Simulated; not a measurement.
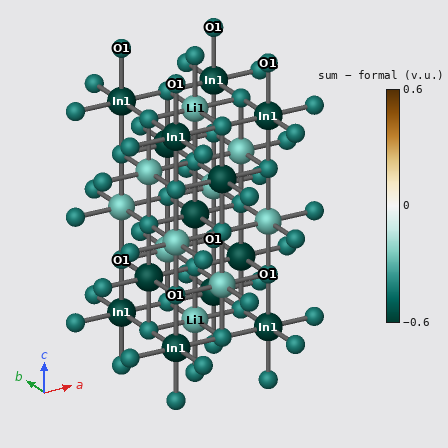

Atoms of LiInO₂ in space group I4_1/amd coloured by their computed bond-valence sum less the size of their formal valence (view from a free direction).

Bond valence s = exp((R0 − d)/b), R0 fitted to published crystal structures with b = 0.37 Å; R0 in Å: Li+–O 1.449; In3+–O 1.892.

The cell is taken from a calculation's input that goes back to an entry of the Crystallography Open Database (an earlier step may have relaxed or displaced it).

```
Li In O
1.0
     4.37800    0.00000    0.00000
     0.00000    4.37800    0.00000
     0.00000    0.00000    9.34800
Li In O
4 4 8
Direct
  0.50000 0.50000 0.00000
  0.50000 0.00000 0.25000
  0.00000 0.00000 0.50000
  0.00000 0.50000 0.75000
  0.00000 0.00000 0.00000
  0.00000 0.50000 0.25000
  0.50000 0.50000 0.50000
  0.50000 0.00000 0.75000
  0.00000 0.00000 0.25000
  0.50000 0.00000 0.00000
  0.00000 0.50000 0.00000
  0.50000 0.50000 0.25000
  0.50000 0.50000 0.75000
  0.00000 0.50000 0.50000
  0.50000 0.00000 0.50000
  0.00000 0.00000 0.75000
```

Site labels: Li1 at 0.500, 0.500, 0.000; In1 at 0.000, 0.000, 0.000; O1 at 0.000, 0.000, 0.250.

**Which site departs most from its formal valence?**

In1, whose sum is 2.43 against 3: it is underbonded, its bonds being long for the ion.

**Give the sums of all sites.**

```
site              x, y, z  formal valence  bond-valence sum  difference
 Li1  0.500, 0.500, 0.000              +1              0.74       -0.26
 In1  0.000, 0.000, 0.000              +3              2.43       -0.57
  O1  0.000, 0.000, 0.250              −2              1.59       -0.41
```

**Is the structure strained by this measure?**

The global instability index (root mean square of the differences over all atoms) is 0.43 v.u.: above 0.2, which by the usual rule of thumb marks a strained structure, or a parameter that doesn't suit the bond. The cell was not relaxed for this table, and a volume that is off by a few per cent shifts all sums together.

The PBE single point behind this (16 atoms in its input) took 2.9 s of wall time on 4 threads of Arm Neoverse V1. The command was `dft run input.yaml --threads 4 --pin off --max-ram 5120MiB --backend cpu --events-out ev --progress --plain --runs-dir out`. The host was shared with other jobs. The program was a development build.
